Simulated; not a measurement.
Single-point calculation, with input and output: SrMg2Sb2

- system: SrMg2Sb2 (P-3m1, 5 atoms in the cell)
- method: DFT RPBE, scalar-relativistic, plane waves, PAW, no spin polarisation

The structure derives from an entry of the Crystallography Open Database. It belongs to a series of runs on one base structure; here: input drawn at random. Figures and captions count atoms from 1; the log counts them from 0 in places.

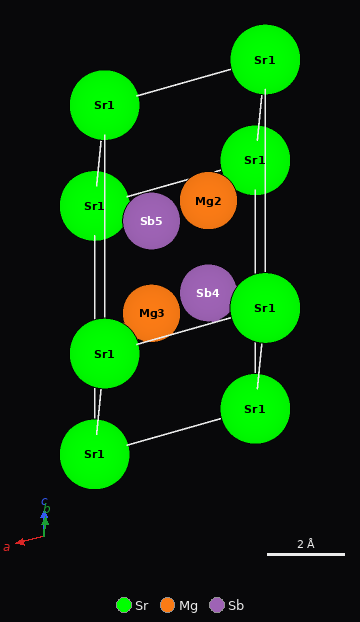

Fig. 1: The structure (spheres-only view of the cell of the calculation, seen at an oblique angle; atoms are numbered from 1 in the order of the input).

**Key numbers**

| quantity | value |
| --- | --- |
| outcome | converged |
| space group (tolerance 0.01 Å) | P-3m1 (164) |
| electrons treated | 60 |
| free energy | −20394.2834 eV |
| Fermi energy | 7.737 eV |
| gap on the k-point mesh | 1.29 eV |
| pressure | 2.55 GPa |
| largest force (length of the vector) | 0.126 eV/Å |
| hardware | 1 thread of an Arm (aarch64) CPU, shared host |
| wall time | 3.2 s |
| peak memory | 0.4 GiB |

The k-point mesh is coarse (a preliminary or cheap run), so energies and forces are approximate.

**The input**
```yaml
crystal:
  lattice:
    - [4.7000002608, 0.0, 0.0]
    - [-2.3500001304, 4.0703196236, 0.0]
    - [0.0, 0.0, 7.83]
  atoms:
    - { symbol: Sr, position: [0.0, 0.0, 0.0] }
    - { symbol: Mg, position: [0.3333333333, 0.6666666667, 0.6286] }
    - { symbol: Mg, position: [0.6666666667, 0.3333333333, 0.3714] }
    - { symbol: Sb, position: [0.3333333333, 0.6666666667, 0.2571] }
    - { symbol: Sb, position: [0.6666666667, 0.3333333333, 0.7429] }
basis:
  ecutwfc: 420
kpoints:
  mp_grid: { grid: [3, 3, 1] }
hamiltonian:
  xc: rpbe
scf:
  occupations: { method: gaussian, width: 0.1 }
  n_extra_bands: 3
output:
  forces: true
  stress: true
  eigenvalues: true
```

Command:
```bash
dft run input.yaml --threads 1 --pin off --max-ram 1331MiB --backend cpu --events-out ev --progress --plain --runs-dir out
```

**The program's output**
```
scf.n_extra_bands = 3 over 30 filled bands (N_el = 60.0): the run solves 33 bands
Engine: dft, aarch64-unknown-linux-gnu
Pseudopotentials: kind: paw
Pseudopotential: Sr, paw, valence charge 10, recommended cutoff 420 eV (normal), Sr.paw
Pseudopotential: Mg, paw, valence charge 10, recommended cutoff 420 eV (normal), Mg.paw
Pseudopotential: Sb, paw, valence charge 15, recommended cutoff 420 eV (normal), Sb.paw
Functional definition: RPBE
  parameter kappa = 0.804
  parameter beta = 0.06672455060314922
  exchange = rpbe_x(kappa = kappa, mu = beta*pi^2/3)
  correlation = pbe_c(beta = beta)
Crystal: 5 atoms, lattice volume = 149.792 Å³
Basis set: ecut = 420 eV, 2949 PW (Γ), exchange–correlation on 64×64×108 points (8 copies of the dense FFT grid, shifted against one another)
Bands: 33, of which v1, the nominal top of the filled ones, is band 30 counted from 1 (29 counted from 0)
Symmetry: 12 space group operations
Space group: P-3m1 (ITA 164), of the structure as read, at distance tolerance 5.3e-5 Å
k-points: 3 of 9
Non-local potential: Sr, projectors of the file, l = 0: 3, l = 1: 2, l = 2: 2
Non-local potential: Mg, projectors of the file, l = 0: 3, l = 1: 2, l = 2: 1
Non-local potential: Sb, projectors of the file, l = 0: 2, l = 1: 2, l = 2: 2, l = 3: 2
PAW form: soft (Blöchl's): semilocal exchange-correlation on the pseudo side does not see the compensation charge
PAW frozen core: Sr, regenerated for the run's functional, and the local potential with it (the file was generated under x = pbe(κ = 0.804, μ = 0.2195149727645171), c = pbe(β = 0.06672455060314922))
PAW frozen core: Mg, regenerated for the run's functional, and the local potential with it (the file was generated under x = pbe(κ = 0.804, μ = 0.2195149727645171), c = pbe(β = 0.06672455060314922))
PAW frozen core: Sb, regenerated for the run's functional, and the local potential with it (the file was generated under x = pbe(κ = 0.804, μ = 0.2195149727645171), c = pbe(β = 0.06672455060314922))
PAW one-centre angular grid: Sr, 110 points (default); XC on 64 Gauss nodes
PAW one-centre angular grid: Mg, 110 points (default); XC on 64 Gauss nodes
PAW one-centre angular grid: Sb, 590 points (default); XC on 64 Gauss nodes
Initial density: superposition of atomic densities (neutral atoms: chi_scale 0, normalization atom), corrected by the library's trained network
Initial wavefunctions: pseudopotential atomic-orbital guess
Functional: x = rpbe, c = pbe(β = 0.06672455060314922)
SCF iter   1: F=—  HF=-20394.284111 eV  |F-HF|=—  |Δ(HF+E_count)|=         —  Δρ=2.56e-3  dr2=5.82e-3  ethr=1.77e-3  ⟨swp⟩=7.7  Hψ=451  notcnv=0
preconditioner: auto → Resta (q_TF=auto, 2.342 Å⁻¹)  ε∞=4.9  [insulator: Δε(μ)=1.301 eV  Ē_g=6.133 eV  σ=0.100 eV  W_gap=1.00  n_scr=34 (ndim 8)  ℏωp=12.1 eV  f_vac=0.023  D(μ)=0.00/eV (n_scr^D=0)  ε∞_Penn≈4.9]
SCF iter   2: F=—  HF=-20394.282800 eV  |F-HF|=—  |Δ(HF+E_count)|=   1.31e-3  Δρ=9.79e-4  dr2=1.94e-3  ethr=9.70e-6  ⟨swp⟩=3.3  Hψ=263  notcnv=0
SCF iter   3: F=—  HF=-20394.283062 eV  |F-HF|=—  |Δ(HF+E_count)|=   2.61e-4  Δρ=4.78e-4  dr2=4.76e-4  ethr=3.23e-6  ⟨swp⟩=2.0  Hψ=115  notcnv=0
SCF iter   4: F=—  HF=-20394.283294 eV  |F-HF|=—  |Δ(HF+E_count)|=   2.32e-4  Δρ=1.30e-4  dr2=5.75e-5  ethr=7.94e-7  ⟨swp⟩=2.0  Hψ=123  notcnv=0
SCF iter   5: F=—  HF=-20394.283387 eV  |F-HF|=—  |Δ(HF+E_count)|=   9.36e-5  Δρ=4.51e-5  dr2=5.57e-6  ethr=9.58e-8  ⟨swp⟩=2.0  Hψ=132  notcnv=0
SCF iter   6: F=—  HF=-20394.283396 eV  |F-HF|=—  |Δ(HF+E_count)|=   9.12e-6  Δρ=1.45e-5  dr2=7.13e-7  ethr=9.29e-9  ⟨swp⟩=2.0  Hψ=159  notcnv=0
SCF iter   7: F=-20394.283397 eV  HF=-20394.283397 eV  |F-HF|=8.76e-8  |Δ(HF+E_count)|=   9.31e-7  Δρ=5.73e-6  dr2=9.10e-8  ethr=1.67e-10  ⟨swp⟩=6.0  Hψ=562  notcnv=0
SCF 1 converged in 7 iterations: F = -20394.283397 eV  dr2 = 9.10e-8
  greatest PAW one-centre occupation: 1.000 electrons in one spin orbital (limit 2), on the Mg atom at site 2 (counted from 0), in its partial waves of l = 0
SCF converged after 7 iterations
Free energy (F): -20394.283397 eV
Harris-Foulkes:  -20394.283397 eV  (|F-HF|=8.76e-8)
Internal energy: -20394.283397 eV  (E = F + TS)
E sigma→0 (E₀):  -20394.283397 eV
Fermi energy:    7.737115 eV
--- Per-component energies (eV) ---
  E_band       = -1177.788685
  E_kinetic    = 812.531412
  E_local      = -7682.323779  (includes V_loc(G=0)·N_el)
  E_nonlocal   = 1117.684687
  E_hartree    = 3047.763674
  E_xc         = -509.917433
  E_vxc        = -430.143493  (∫ρ·V_xc dr)
  E_paw        = -12463.458957  (= ΣΔE_a)
  E_vpaw       = -1091.064815  (= ΣTr[D̂ρ^β])
  E_aug_tail   = -0.000013  (compensation charges beyond the density's cutoff)
  E_ewald      = -4716.425382
  E_core_change = -0.137606  (= ΣΔE_core)
  E_smearing   = -0.000000  (= −TS)
  E_closure    = -0.000000  (closes the sum)
  Σ components = -20394.283397   (vs F -20394.283397, Δ=0.00e0)
--- Forces (eV/Å), atoms counted from 1 ---
  atom   1  Sr     0.00000000    -0.00000000     0.00000000
  atom   2  Mg     0.00000000    -0.00000000    -0.05310556
  atom   3  Mg     0.00000000     0.00000000     0.05310556
  atom   4  Sb     0.00000000    -0.00000000    -0.12612207
  atom   5  Sb     0.00000000     0.00000000     0.12612207
  max |Σ_I F_I| component: 2.63e-31 eV/Å
--- Stress (GPa, compression-positive) ---
        3.734273      -0.000000       0.000000
        0.000000       3.734273       0.000000
        0.000000       0.000000       0.170041
  P = ⅓ Tr σ = 2.5462 GPa (25.462 kbar)
--- Band table (eV) ---
  k-point 0: bands = ["-68.9700", "-68.9694", "-35.5428", "-35.5391", "-35.5383", "-35.5383", "-35.5349", "-35.5349", "-28.3192", "-20.6293", "-20.6293", "-20.6288", "-20.6288", "-20.6263", "-20.6262", "-20.6105", "-20.6105", "-20.6102", "-20.6102", "-10.4034", "-10.3036", "-10.3036", "-2.3263", "-1.3837", "3.3022", "6.1008", "6.1008", "7.0671", "7.0671", "7.0967", "8.7713", "8.9339", "9.6186"]
  k-point 1: bands = ["-68.9699", "-68.9695", "-35.5426", "-35.5410", "-35.5386", "-35.5367", "-35.5350", "-35.5346", "-28.3173", "-20.6297", "-20.6291", "-20.6289", "-20.6280", "-20.6256", "-20.6254", "-20.6106", "-20.6103", "-20.6099", "-20.6094", "-10.3862", "-10.3630", "-10.3162", "-1.7367", "-1.2270", "3.8687", "4.0357", "4.7491", "5.7105", "6.1108", "6.2546", "8.3909", "9.8035", "10.3875"]
  k-point 2: bands = ["-68.9697", "-68.9697", "-35.5420", "-35.5420", "-35.5389", "-35.5356", "-35.5356", "-35.5344", "-28.3163", "-20.6292", "-20.6292", "-20.6285", "-20.6285", "-20.6252", "-20.6252", "-20.6103", "-20.6100", "-20.6100", "-20.6095", "-10.3769", "-10.3578", "-10.3578", "-1.2459", "-1.2459", "3.8079", "3.8079", "4.0807", "5.4482", "5.4482", "5.4729", "9.3517", "10.5631", "10.5631"]
```

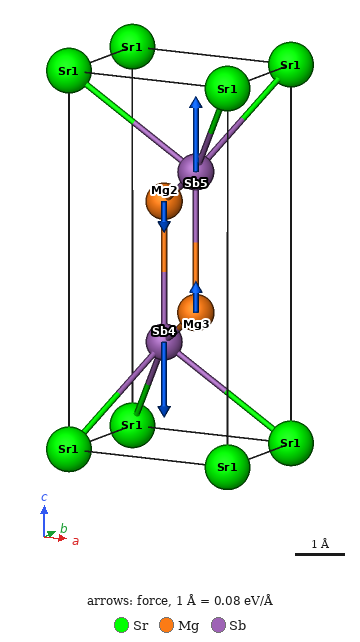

Fig. 2: Forces on the atoms as blue arrows (ball-and-stick view of the cell of the calculation, seen slightly off an axis; atoms are numbered from 1 in the order of the input). The largest act on Sb4, Sb5 (0.13 eV/Å); Mg2, Mg3 (0.05 eV/Å). 

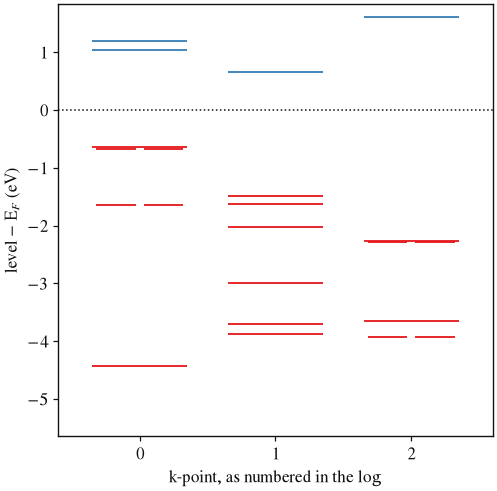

Fig. 3: Kohn–Sham levels near the Fermi level (dotted) at the few k-points that the log prints; levels within 0.02 eV of each other stand side by side. Among these points the highest filled and lowest empty levels are 1.29 eV apart, which is the gap on the mesh.
